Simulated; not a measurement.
# Ta₂Si: band-structure calculation

- system: Ta₂Si (I4/mcm, 6 atoms in the cell)
- method: DFT r2SCAN, scalar-relativistic, plane waves, PAW, no spin polarisation

The structure derives from a Materials Project entry. Figures and captions count atoms from 1; the log counts them from 0 in places.

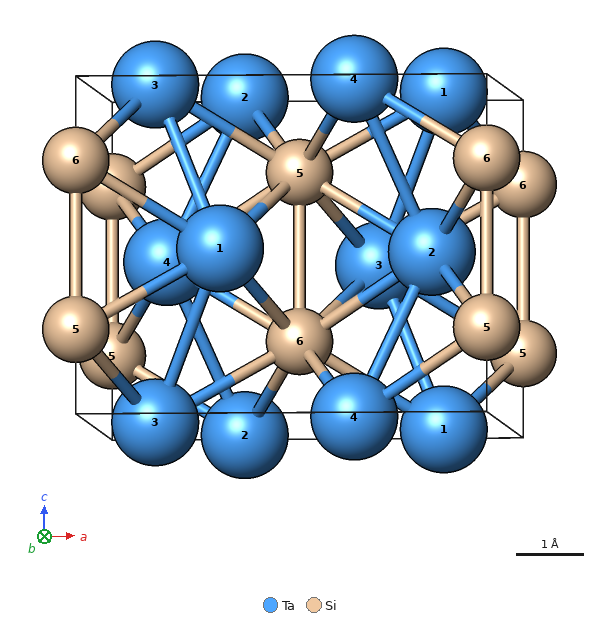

**Figure 1.** The structure as given in the input (ball-and-stick view of the cell 2 times as large as that of the calculation, set on its symmetry axes, seen at an oblique angle; atoms are numbered from 1 in the order of the input). Near neighbours in the crystal (not all of them lie inside the picture): Ta has 4 Si at 2.64 Å and 3 Ta at 2.86 to 2.96 Å; Si has 2 Si at 2.54 Å and 8 Ta at 2.64 Å.

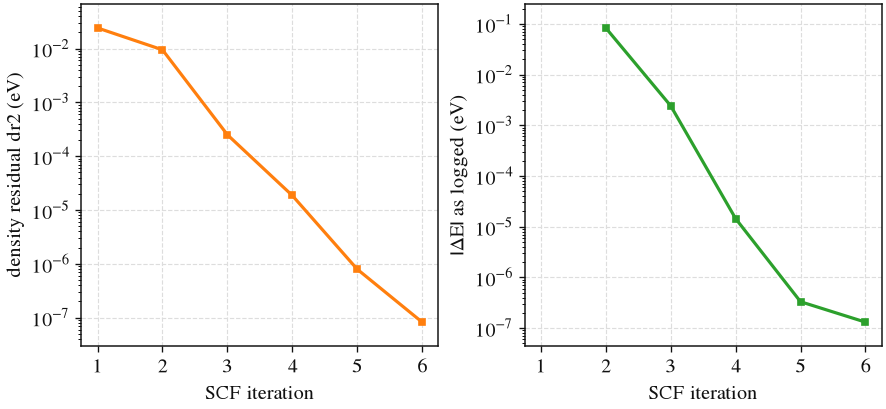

**Figure 2.** Convergence of the self-consistent field: density residual dr2 and size of the energy change against the SCF iteration. The residual falls at every step.

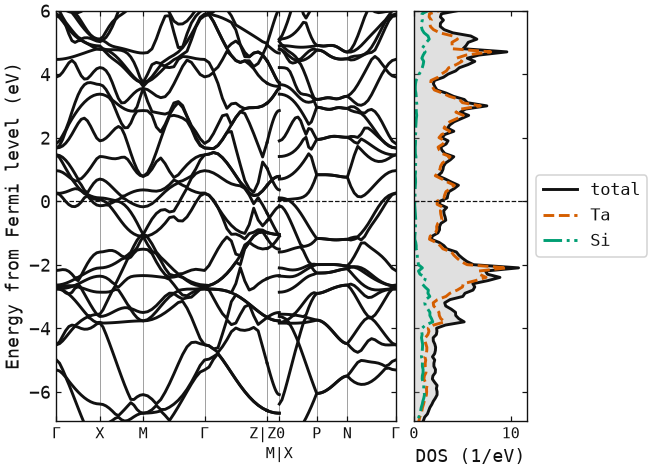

**Figure 3.** Band structure along Γ–X–M–Γ–Z|Z0–M|X–P–N–Γ and density of states (projected on Löwdin-orthogonalised atomic shells), with energies from the Fermi level. Bands cross the Fermi level: a metal at this level of theory.

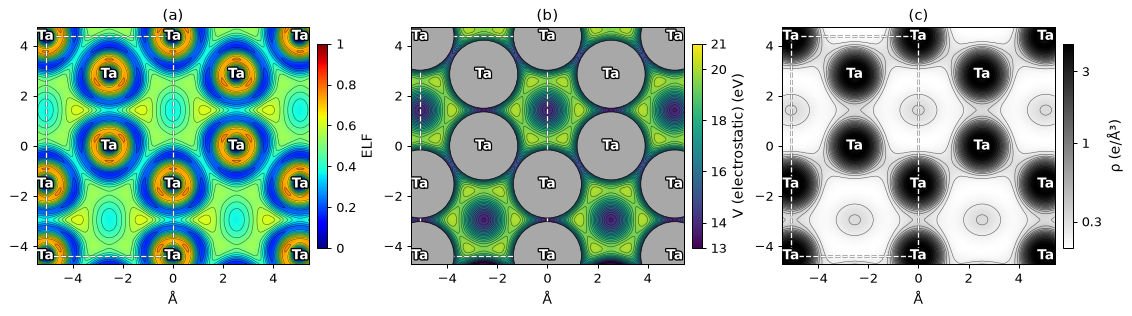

**Figure 4.** (a) electron localisation function; (b) electrostatic potential energy of an electron; (c) valence charge density (pseudo) on the (110) plane of the conventional cell. Grey discs, where drawn, cover atomic cores. Ta–Ta (2.86 Å): ρ is about 0.31 e/Å³ halfway; the ELF is about 0.35 at the midpoint (no localised pair between them). Ta–Ta (2.96 Å): the density is about 0.29 e/Å³ at the midpoint; the ELF is about 0.40 at the midpoint; no localised pair between them. Away from the nuclei the density in this plane falls to 0.2 e/Å³ at its lowest.5. The strong features right at Ta lie inside the PAW spheres (semicore, d or f shells) and say nothing about bonding. Outside the cores the potential energy rises away from the atoms and is highest about 1.9 Å from the nearest atoms; outside the discs it spans about 7 eV, and its zero is arbitrary. The plotted fields are those of the smooth pseudo-waves, so they aren't physical inside the PAW spheres.

The input that produced these results follows, with the program's output.

## Input
```yaml
crystal:
  lattice:
    - [-3.096329768, 3.096329768, 2.5412555492]
    - [3.096329768, -3.096329768, 2.5412555492]
    - [3.096329768, 3.096329768, -2.5412555492]
  atoms:
    - { symbol: Ta, position: [0.6633159261, 0.8366840739, 0.5] }
    - { symbol: Ta, position: [0.8366840739, 0.3366840739, 0.1733681477] }
    - { symbol: Ta, position: [0.3366840739, 0.1633159261, 0.5] }
    - { symbol: Ta, position: [0.1633159261, 0.6633159261, 0.8266318523] }
    - { symbol: Si, position: [0.25, 0.25, 0.0] }
    - { symbol: Si, position: [0.75, 0.75, 0.0] }
basis:
  ecutwfc: 500
kpoints:
  mp_grid: { grid: [10, 10, 10] }
  band_path:
    path:
      - [[0.0, 0.0, 0.0], [0.0, 0.0, 0.5], [-0.5, 0.5, 0.5], [0.0, 0.0, 0.0], [0.41840007, 0.41840007, -0.41840007]]
      - [[-0.41840007, 0.58159993, 0.41840007], [-0.5, 0.5, 0.5]]
      - [[0.0, 0.0, 0.5], [0.25, 0.25, 0.25], [0.0, 0.5, 0.0], [0.0, 0.0, 0.0]]
    npoints: 14
hamiltonian:
  xc: r2scan
scf:
  occupations: { method: gaussian, width: 0.1 }
  n_extra_bands: 15
output:
  forces: true
  stress: true
  eigenvalues: true
  populations: true
  dos: { projected: true, de: 0.02, nscf_kmesh: { grid: [15, 15, 15] } }
  bader: true
  write_density: true
  write_potential: true
  elf: true
  volumetric_format: npy
```

Launch command:
```bash
dft run input.yaml --threads 1 --pin off --max-ram 2560MiB --backend cpu --events-out ev --progress --plain --runs-dir out
```

## Output
```
scf.n_extra_bands = 15 over 30 filled bands (N_el = 60.0): the run solves 45 bands
Engine: dft, x86_64-unknown-linux-gnu
Pseudopotentials: kind: paw
Pseudopotential: Ta, paw, valence charge 13, recommended cutoff 500 eV (meta_gga), Ta.paw
Pseudopotential: Si, paw, valence charge 4, recommended cutoff 500 eV (meta_gga), Si.paw
Functional definition: r2SCAN
  parameter k0 = 0.174
  parameter k1 = 0.065
  parameter a1 = 4.9479
  exchange = r2scan_x(k0 = k0, k1 = k1, a1 = a1)
  correlation = r2scan_c
Crystal: 6 atoms, lattice volume = 97.455 Å³
Basis set: ecut = 500 eV, 2497 PW (Γ), exchange–correlation on 160×160×160 points (64 copies of the dense FFT grid, shifted against one another)
Bands: 45, of which v1, the nominal top of the filled ones, is band 30 counted from 1 (29 counted from 0)
Symmetry: 16 space group operations
Space group: I4/mcm (ITA 140), of the structure as read, at distance tolerance 4.6e-5 Å
k-points: 102 of 1000
Non-local potential: Ta, projectors of the file, l = 0: 3, l = 1: 2, l = 2: 2, l = 3: 1
Non-local potential: Si, projectors of the file, l = 0: 2, l = 1: 2, l = 2: 2
PAW form: soft (Blöchl's): semilocal exchange-correlation on the pseudo side does not see the compensation charge
PAW frozen core: Ta, regenerated for the run's functional (the file was generated under x = pbe(κ = 0.804, μ = 0.2195149727645171), c = pbe(β = 0.06672455060314922))
PAW frozen core: Si, regenerated for the run's functional (the file was generated under x = pbe(κ = 0.804, μ = 0.2195149727645171), c = pbe(β = 0.06672455060314922))
PAW one-centre angular grid: Ta, 590 points (default); XC on 160 Gauss nodes
PAW one-centre angular grid: Si, 302 points (default); XC on 160 Gauss nodes
Initial density: superposition of atomic densities (neutral atoms: chi_scale 0, normalization atom), corrected by the library's trained network
Initial wavefunctions: pseudopotential atomic-orbital guess
Functional: x = r2scan, c = r2scan; τ floored in thin density (d = 2e-4 eV/Å³)
SCF iter   1: F=—  HF=-41058.981370 eV  |F-HF|=—  |Δ(HF+E_count)|=         —  Δρ=5.81e-3  dr2=2.41e-2  dr2_τ=9.33e-2  ethr=1.77e-3  ⟨swp⟩=5.5  Hψ=19528  notcnv=0  defer=136
preconditioner: auto → Kerker (q_TF=auto, 2.516 Å⁻¹)  [metal: Δε(μ)=0.003 eV  Ē_g=7.867 eV  σ=0.100 eV  W_gap=0.02  n_scr=18 (ndim 8)  ℏωp=19.9 eV  f_vac=0.000  D(μ)=3.09/eV (n_scr^D=16)]
SCF iter   2: F=—  HF=-41059.064177 eV  |F-HF|=—  |Δ(HF+E_count)|=   8.28e-2  Δρ=3.96e-3  dr2=9.46e-3  dr2_τ=7.65e-4  ethr=4.01e-5  ⟨swp⟩=2.0  Hψ=7730  notcnv=0  defer=376
SCF iter   3: F=—  HF=-41059.066587 eV  |F-HF|=—  |Δ(HF+E_count)|=   2.41e-3  Δρ=4.86e-4  dr2=2.50e-4  dr2_τ=1.13e-4  ethr=1.58e-5  ⟨swp⟩=2.1  Hψ=5457  notcnv=0  defer=376
SCF iter   4: F=—  HF=-41059.066602 eV  |F-HF|=—  |Δ(HF+E_count)|=   1.44e-5  Δρ=1.50e-4  dr2=1.86e-5  dr2_τ=9.15e-7  ethr=4.16e-7  ⟨swp⟩=2.3  Hψ=6065  notcnv=0  defer=376
SCF iter   5: F=—  HF=-41059.066602 eV  |F-HF|=—  |Δ(HF+E_count)|=   3.31e-7  Δρ=2.83e-5  dr2=7.95e-7  dr2_τ=9.15e-8  ethr=3.11e-8  ⟨swp⟩=2.0  Hψ=5253  notcnv=0  defer=376
SCF iter   6: F=-41059.066602 eV  HF=-41059.066602 eV  |F-HF|=4.80e-9  |Δ(HF+E_count)|=   1.31e-7  Δρ=1.03e-5  dr2=8.26e-8  dr2_τ=4.77e-9  ethr=1.67e-10  ⟨swp⟩=15.8  Hψ=33905  notcnv=0
SCF 1 converged in 6 iterations: F = -41059.066602 eV  dr2 = 8.26e-8
  greatest PAW one-centre occupation: 0.998 electrons in one spin orbital (limit 2), on the Ta atom at site 3 (counted from 0), in its partial waves of l = 0
NSCF: frozen V_eff on 115 k-points
NSCF: frozen V_eff on 288 k-points
SCF converged after 6 iterations
Free energy (F): -41059.066602 eV
Harris-Foulkes:  -41059.066602 eV  (|F-HF|=4.80e-9)
Internal energy: -41059.051310 eV  (E = F + TS)
E sigma→0 (E₀):  -41059.058956 eV
Entropy (-TS):   -0.015292 eV (-2.549 meV/atom)
Fermi energy:    17.271953 eV
--- Per-component energies (eV) ---
  E_band       = -487.351024
  E_kinetic    = 1554.168178
  E_local      = -2514.029871  (includes V_loc(G=0)·N_el)
  E_nonlocal   = 105.951780
  E_hartree    = 899.532121
  E_xc         = -925.275849
  E_vxc        = -993.885899  (∫ρ·V_xc dr)
  E_paw        = -34730.878342  (= ΣΔE_a)
  E_vpaw       = -487.155460  (= ΣTr[D̂ρ^β])
  E_aug_tail   = 0.000339  (compensation charges beyond the density's cutoff)
  E_vtau       = 48.541174  (kinetic-family band-sum trace: ∫τ·v_τ [+ j·A + Jᵃ·Aᵃ] dr)
  E_ewald      = -5445.341679
  E_core_change = -3.177987  (= ΣΔE_core)
  E_smearing   = -0.015292  (= −TS)
  E_closure    = 0.000000  (closes the sum)
  Σ components = -41059.066602   (vs F -41059.066602, Δ=0.00e0)
--- Forces (eV/Å), atoms counted from 1 ---
  atom   1  Ta    -0.04808687     0.04808687     0.00000000
  atom   2  Ta    -0.04808687    -0.04808687     0.00000000
  atom   3  Ta     0.04808687    -0.04808687     0.00000000
  atom   4  Ta     0.04808687     0.04808687     0.00000000
  atom   5  Si     0.00000000     0.00000000     0.00000000
  atom   6  Si    -0.00000000     0.00000000     0.00000000
  max |Σ_I F_I| component: 1.39e-17 eV/Å
--- Stress (GPa, compression-positive) ---
       -3.080377      -0.000000      -0.000000
       -0.000000      -3.080377      -0.000000
        0.000000       0.000000      -3.576589
  P = ⅓ Tr σ = -3.2458 GPa (-32.458 kbar)
--- Band table (eV; the first three rows and the last of 102) ---
  k-point 0: bands = ["-52.4568", "-52.4170", "-52.3739", "-52.3739", "-18.5000", "-18.5000", "-18.4979", "-18.4467", "-18.4467", "-18.4107", "-18.4051", "-18.2913", "-18.1713", "-17.9279", "-17.8998", "-17.8998", "4.6484", "9.5320", "11.9577", "12.2717", "12.7517", "12.7517", "14.5087", "14.5087", "14.5981", "14.5981", "14.6303", "15.0904", "17.5133", "17.5283", "18.2316", "18.7285", "18.7285", "18.9471", "18.9471", "19.0885", "21.1838", "21.7341", "23.1089", "23.1616", "23.3107", "23.3886", "23.3886", "23.7060", "23.7060"]
  k-point 1: bands = ["-52.4554", "-52.4170", "-52.3754", "-52.3739", "-18.5268", "-18.5005", "-18.4735", "-18.4575", "-18.4470", "-18.3975", "-18.3959", "-18.2975", "-18.1574", "-17.9306", "-17.9140", "-17.9004", "4.7344", "9.5860", "11.7515", "11.7888", "12.9632", "13.1669", "14.4000", "14.4255", "14.5292", "14.6078", "14.6802", "15.1133", "17.2832", "17.5542", "18.1270", "18.3358", "18.5813", "19.0758", "19.4235", "19.4851", "21.4476", "21.7591", "22.8316", "22.8625", "22.9287", "23.2875", "23.4298", "23.5217", "24.1081"]
  k-point 2: bands = ["-52.4514", "-52.4167", "-52.3797", "-52.3739", "-18.5403", "-18.4982", "-18.4822", "-18.4615", "-18.4476", "-18.3821", "-18.3617", "-18.3129", "-18.1233", "-17.9515", "-17.9392", "-17.9022", "4.9767", "9.7370", "11.1082", "11.4160", "13.2932", "13.3647", "14.1903", "14.4728", "14.6029", "14.6059", "14.8006", "14.9056", "17.0954", "17.6568", "17.8866", "17.9252", "18.1985", "19.4844", "19.9542", "20.2588", "21.6719", "21.8261", "22.2710", "22.5143", "22.5803", "23.1406", "23.1988", "23.2591", "24.4930"]
  k-point 101: bands = ["-52.4101", "-52.4101", "-52.4017", "-52.3999", "-18.6600", "-18.6126", "-18.4898", "-18.4090", "-18.4090", "-18.3238", "-18.2535", "-18.1910", "-18.0312", "-18.0312", "-18.0032", "-18.0032", "6.7493", "9.7330", "10.5970", "10.5970", "11.1809", "13.5033", "13.5033", "13.7661", "14.9287", "15.7608", "16.1593", "16.1767", "16.2208", "16.2208", "17.0941", "17.6269", "18.0528", "18.0528", "20.1239", "20.8210", "20.8210", "20.8852", "21.0026", "21.0026", "21.9351", "23.2983", "23.6073", "25.0563", "26.3382"]
--- Löwdin populations: 6 sites ---
  site symbol       q [e]
     0     Ta     12.7560
     1     Ta     12.7560
     2     Ta     12.7560
     3     Ta     12.7560
     4     Si      4.1813
     5     Si      4.1813
  spilling = 0.010224 (of n_electrons = 60.000000)
--- Bader charges: 6 sites ---
  site symbol  charge [e]  shift [e]
     0     Ta      0.6887     0.0013
     1     Ta      0.6887     0.0013
     2     Ta      0.6887     0.0013
     3     Ta      0.6886     0.0013
     4     Si     -1.3770     0.0027
     5     Si     -1.3776     0.0027
  estimated error of the sums over rays = 5.4e-4 e
```

## File bader_charges.tsv
```
# site	symbol	x_ang	y_ang	z_ang	partial_charge_e	electrons	volume_ang3	relative_density_drop	shared_charge_e	partial_wave_shift_e
# quadrature_error_electrons = 5.4e-4
0	Ta	2.0850	1.0114	2.5413	0.68865	72.31135	16.18	-	0.68865	0.00133
1	Ta	-1.0114	2.0850	2.5413	0.68865	72.31135	16.18	-	0.68865	0.00133
2	Ta	1.0114	2.0850	0.0000	0.68867	72.31133	16.18	-	0.68867	0.00133
3	Ta	4.1077	1.0114	0.0000	0.68864	72.31136	16.18	-	0.68864	0.00133
4	Si	0.0000	0.0000	1.2706	-1.37704	15.37704	16.37	-	-1.37704	0.00265
5	Si	0.0000	0.0000	3.8119	-1.37759	15.37759	16.37	-	-1.37759	0.00265
```

## File populations.tsv
```
# site	symbol	l	j	q
# orbitals = lowdin
# n_electrons = 60.000000
# spilling = 0.010224
0	Ta	0_5S	-	1.950578
0	Ta	0_6S	-	0.695738
0	Ta	1_5P	-	5.986936
0	Ta	2_5D	-	4.122763
1	Ta	0_5S	-	1.950578
1	Ta	0_6S	-	0.695738
1	Ta	1_5P	-	5.986936
1	Ta	2_5D	-	4.122763
2	Ta	0_5S	-	1.950578
2	Ta	0_6S	-	0.695738
2	Ta	1_5P	-	5.986936
2	Ta	2_5D	-	4.122763
3	Ta	0_5S	-	1.950578
3	Ta	0_6S	-	0.695738
3	Ta	1_5P	-	5.986936
3	Ta	2_5D	-	4.122763
4	Si	0_3S	-	1.133059
4	Si	1_3P	-	3.048205
5	Si	0_3S	-	1.133059
5	Si	1_3P	-	3.048205
```

## Key numbers

```csv
quantity,value
outcome,converged
space group (tolerance 0.01 Å),I4/mcm (140)
electrons treated,60
free energy,−41059.0666 eV
Fermi energy,17.272 eV
gap on the k-point mesh,none (metallic)
pressure,−3.25 GPa
largest force (length of the vector),0.068 eV/Å
hardware,"1 thread of Intel Xeon @ 2.90GHz (Ice Lake), 64 GiB of memory available, shared host"
wall time,3.3 min
peak memory,1.3 GiB
```

## Notes

Spin–orbit coupling is left out, which matters for Ta.
